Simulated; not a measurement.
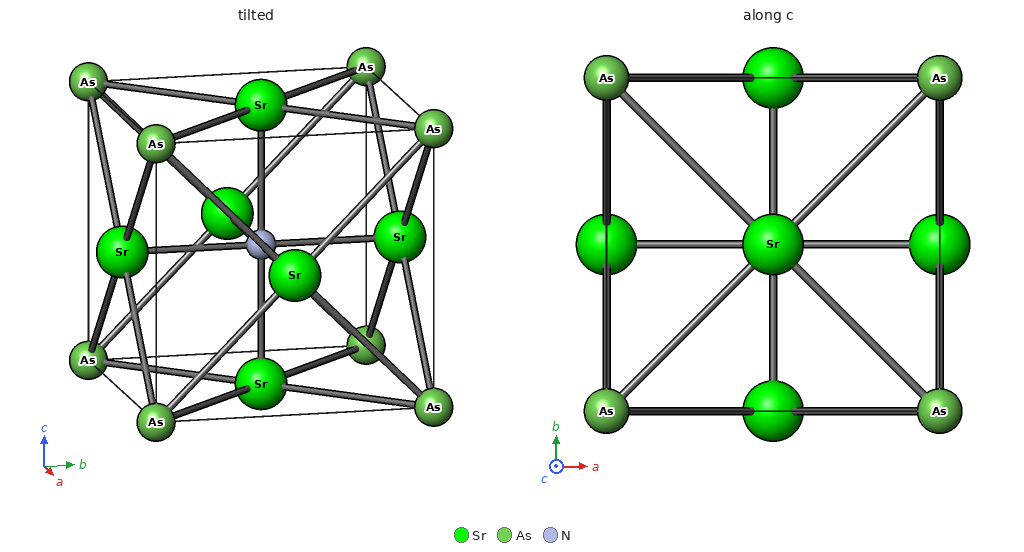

We look at a ball-and-stick model of the crystal slightly off an axis and along the c axis. One conventional unit cell is outlined, and atoms on its boundary appear in each equivalent place.

Sr$_{3}$AsN, cubic antiperovskite, space group Pm-3m (No. 221), a = 5.087 Å, b = 5.087 Å, c = 5.087 Å, α = 90.00°, β = 90.00°, γ = 90.00°. The model was built from a structure listed in the Materials Project. Earlier steps of the study, as a rule a relaxation of our own, may have changed the cell and positions, so they can lie some per cent off the listed ones. It was the input of a calculation with the program.

This one geometry was computed with an electronic-structure code (DFT, plane waves, PAW) at six levels of theory: LDA, HSE06, PBE0, LC-wPBE, PBE and dielectric-dependent PBE0 (fraction 1/eps_inf of PBE). It was relaxed beforehand with r2SCAN.

> Which level gives the highest pressure at this volume, and what does that say about its equilibrium volume?

Highest: PBE (0.8 GPa) and dielectric-dependent PBE0 (fraction 1/eps_inf of PBE) (0.4 GPa), which points to the largest equilibrium volume. Lowest, with the smallest volume: LDA (-3.1 GPa). Levels within 0.5 GPa of each other can't be told apart.

> How does the band gap change with the level of theory?

LDA: a gap of 0.36 eV, direct; PBE: a gap of 0.47 eV, direct; dielectric-dependent PBE0 (fraction 1/eps_inf of PBE): a gap of 1.03 eV, direct; HSE06: a gap of 1.25 eV, direct; PBE0: a gap of 1.89 eV, direct; LC-wPBE: a gap of 5.65 eV, direct.

> Collect the results in a table.

| level | cutoff (eV) | k-mesh of the run's cell | gap (eV) | pressure (GPa) |
| --- | --- | --- | --- | --- |
| LDA | 420 | 6×6×6 | 0.36 | -3.1 |
| HSE06 | 420 | 4×4×4 | 1.25 | -0.2 |
| PBE0 | 420 | 4×4×4 | 1.89 | -0.2 |
| LC-wPBE | 420 | 4×4×4 | 5.65 | -1.0 |
| PBE | 420 | 6×6×6 | 0.47 | 0.8 |
| dielectric-dependent PBE0 (fraction 1/eps_inf of PBE) | 420 | 4×4×4 | 1.03 | 0.4 |

Gaps are taken on the k-mesh, the band path or extra points of each run.

Run times: 6 timed runs behind this (inputs of 5 atoms) needed 1.4 to 48 s of wall time each (median 31 s), on 4 threads of Arm Neoverse V2. Among them: LDA single point, 1.4 s; PBE band structure, 2.4 s; LC-wPBE single point, 28 s; HSE06 single point, 35 s; PBE0 single point, 35 s. Launch command: `dft run input.yaml --threads 4 --pin off --max-ram 5529MiB --backend cpu --events-out ev --progress --plain --runs-dir out`. This isn't a like-for-like benchmark. The hosts were shared with other jobs. The program was a development build.
